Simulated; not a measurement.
# Zn8HCSe8Cl3 (slab): what the fields show

```
CELL_PARAMETERS angstrom
7.99728 0.00000 0.00000
-3.99864 6.92585 0.00000
0.00000 0.00000 23.78320
ATOMIC_POSITIONS crystal
Se 0.50000 0.00000 0.33637
Se 0.50000 0.50000 0.33637
Se 0.00000 0.00000 0.33637
Se 0.00000 0.50000 0.33637
Zn 0.16667 0.83333 0.37069
Zn 0.16667 0.33333 0.37069
Zn 0.66667 0.83333 0.37069
Zn 0.66667 0.33333 0.37069
Se 0.66667 0.83333 0.48596
Se 0.66712 0.33329 0.48439
Se 0.16616 0.83288 0.48439
Se 0.16671 0.33384 0.48439
Zn 0.33536 0.66800 0.45374
Zn 0.33333 0.16667 0.45459
Zn 0.83200 0.66737 0.45374
Zn 0.83263 0.16464 0.45374
Cl 0.88196 0.25527 0.62866
C 0.00000 0.50000 0.60635
Cl 0.87331 0.61804 0.62866
Cl 0.24473 0.62669 0.62866
H 0.00000 0.50000 0.56041
```

Level of theory: DFT PBE+D3(BJ), scalar-relativistic, plane waves, PAW.

The density is the valence pseudo-density of a PAW calculation; it isn't the true density close to the nuclei.

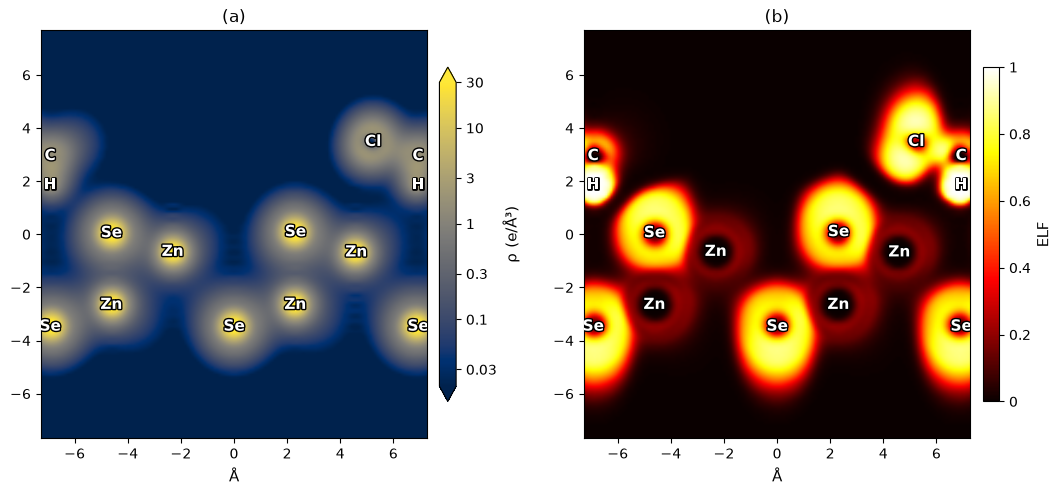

Figure 1. (a) valence electron density; (b) electron localisation function on the (110) plane of the calculation cell, a cut from vacuum to vacuum.

**What does the map show?**

Atoms in the plane: Se, Zn, C, Cl and H.
C–H (1.09 Å): the density is about 2.1 e/Å³ at the midpoint; the ELF climbs to about 1 towards the hydrogen, as it does in any bond to H: a covalent bond by its length.
C–Cl (1.78 Å): ρ at the midpoint is about 1.4 e/Å³; the ELF peaks at about 0.85 between the atoms: a shared electron pair.
Zn–Se (2.42 Å): ρ is about 0.49 e/Å³ halfway; the ELF is about 0.60 at the midpoint.
Zn–Se (2.70 Å): ρ is about 0.32 e/Å³ halfway, with its minimum of 0.22 e/Å³ about 1.2 Å from Zn; the ELF is about 0.40 at the midpoint.
The density dies away to nearly zero in the vacuum.
The ELF also peaks beside Se and Cl, away from the bonds: lone-pair regions.

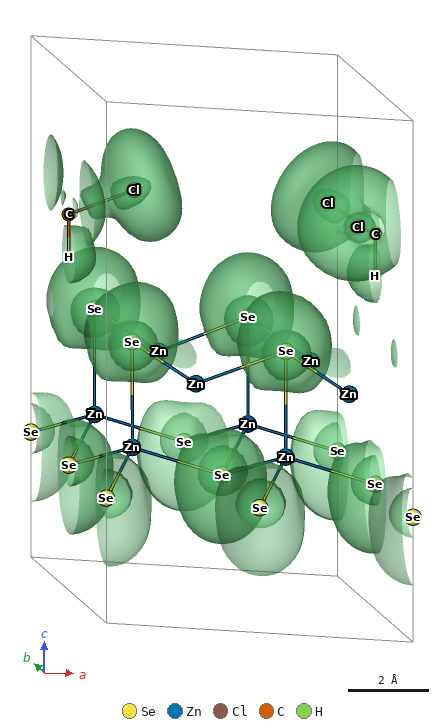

Figure 2. Isosurface of the electron localisation function at 0.7 (green), seen slightly off an axis. Only the valence region is drawn (cores and ρ < 0.01 e/Å³ removed). Sticks mark near contacts.

**Where are the electrons localised?**

At this value the surface marks out one region around a hydrogen nucleus, three regions on Cl in which the atom's valence shell and bonds are merged and eight regions wrapped around Se (the valence shell of each), counted in one cell of 21 atoms. Counts are for one cell; the picture repeats the cell along the surface.

**Does the calculation give a band gap?**

It is gapped, with a Kohn–Sham gap of 1.3 eV at the computed k-points (the band edges may lie off the mesh, which would make the gap smaller).

Run time: the PBE+D3(BJ) relaxation behind this (21 atoms in its input) needed 2.3 min on 4 threads of Arm Neoverse V2, with a peak memory of 2.3 GiB. Launch command: `dft run input.yaml --threads 4 --pin off --max-ram 10240MiB --backend cpu --events-out ev --progress --plain --runs-dir out`. The host was shared with other jobs. The program was a development build.
